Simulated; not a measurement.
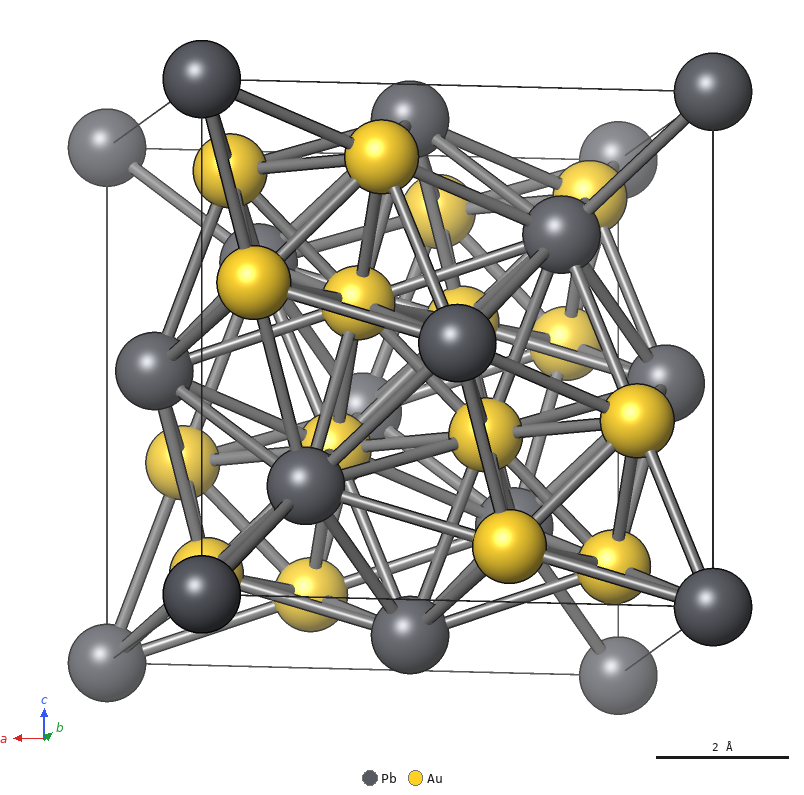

Ball-and-stick drawing of the structure, looking from a general direction. The parallelepiped is the conventional unit cell. Cell: a = 7.923 Å, b = 7.923 Å, c = 7.923 Å, α = 90.00°, β = 90.00°, γ = 90.00°.

The solid is PbAu2. Symmetry: Fd-3m (No. 227), face-centred cubic lattice. The arrangement is known as cubic Laves phase (C15, MgCu₂ type). Atoms per cell: 24 (8 Pb, 16 Au). About every Pb there are twelve Au and four Pb (about 3.3 Å to Au, 3.4 Å to Pb). The coordination shell of Au holds six Pb and six Au (about 3.3 Å to Pb, 2.8 Å to Au). The bonds build a three-dimensional framework.

The structure is a structure as deposited in the Crystallography Open Database, scaled to 99.8 % of the listed volume; no relaxation was done. A calculation with the program used it as input.

At this level of theory the cell isn't at rest (compressed, at 7 GPa), so its distances can differ from those at equilibrium, the more so the softer the solid.

The run behind this (6 atoms in its input) took 2.9 min of wall time on 2 threads (processor not recorded). The program was a development build.
